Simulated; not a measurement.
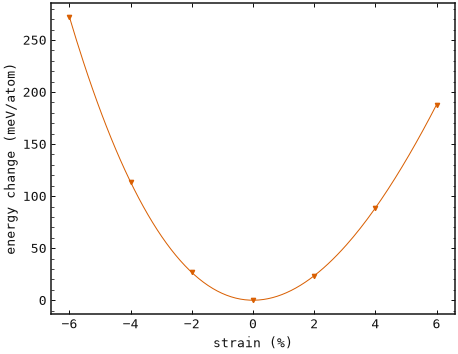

Plotted: energy change against strain for AlGaN₂, space group P3m1 (No. 156).

Starting cell:
```xyz
4
Lattice="3.1434 0.0000 0.0000 -1.5717 2.7222 0.0000 0.0000 0.0000 5.0931" Properties=species:S:1:pos:R:3 pbc="T T T"
Al    0.0000    0.0000    5.0895
Ga    1.5717    0.9074    2.5328
N     1.5717    0.9074    0.5715
N     0.0000    0.0000    3.1963
```

Calculation: energy, stress and cell of a relaxed crystal along a series of strains, atoms and what the cell freedom names relaxed within the symmetry; stress is positive in compression; plane waves with PAW datasets, Γ-centred k mesh; energies extrapolated to zero smearing. Level: r2SCAN, no spin polarisation.

```tsv
setting	value
wave cutoff	500 eV
k mesh	12×12×6
occupations	Gaussian
smearing width	0.02 eV
strain kind	isotropic
cell freedom	cell held, all vectors scaled
```

From this curve and the settings, what does the calculation give for the stress zz, band gap and volume change at the same points?

The stress zz falls from 54.11 GPa at strain −6 % to −24.35 GPa at 6 %, and changes sign near 0 %. The band gap stays open and runs from 4.805 eV at strain −6 % to 2.103 eV at 6 %. The volume change rises from −16.94 % at strain −6 % to 19.10 % at 6 %.

| strain (%) | stress zz (GPa) | band gap (eV) | volume change (%) |
| --- | --- | --- | --- |
| −6 | 54.11 | 4.805 | −16.94 |
| −4 | 31.46 | 4.325 | −11.53 |
| −2 | 13.75 | 3.855 | −5.88 |
| 0 | 0.01 | 3.395 | 0.00 |
| 2 | −10.54 | 2.949 | 6.12 |
| 4 | −18.49 | 2.518 | 12.49 |
| 6 | −24.35 | 2.103 | 19.10 |

Wall times with 4 atoms in the input: r2SCAN single point, 16 s; r2SCAN relaxation (6 runs), 50 to 77 s each. They ran on one thread of Arm Neoverse V1. Launch command: `dft run input.yaml --threads 1 --pin off --max-ram 2560MiB --backend cpu --events-out ev --progress --plain --runs-dir out`. This isn't a like-for-like benchmark. The hosts were shared with other jobs. The program was a development build.
